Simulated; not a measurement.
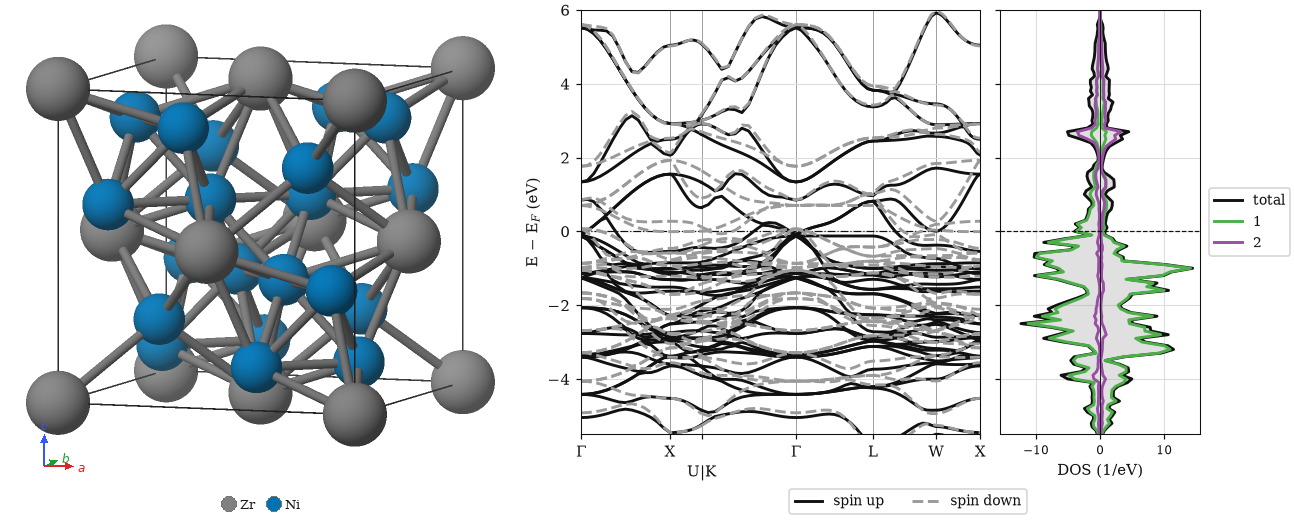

Band structure and density of states, beside the structure. Energies are counted from the Fermi level. The partial curves are projected on Löwdin-orthogonalised atomic shells. Spin-down states are drawn negative.

Calculation on ZrNi5, space group F-43m (No. 216), 6 atoms in the cell.

Method: DFT r2SCAN, scalar-relativistic, plane waves, PAW, spin-polarised, 10×10×10 k mesh, Gaussian smearing of 0.1 eV.

> Assign each number in the legend. The candidates: Ni, Zr.

1 is Ni; 2 is Zr.

> Does this material conduct, going by its bands?

A metal: bands cross the Fermi level along this path.

The run may have settled in a state above the lowest, so this need not be the ground state.

The run behind this (6 atoms in its input, 2 SCF iterations) took 5.1 min on one thread of Intel Xeon Platinum 8259CL (Skylake/Cascade Lake), with a peak memory of 1.1 GiB. The host was shared, so the time is rough. The program was a development build.
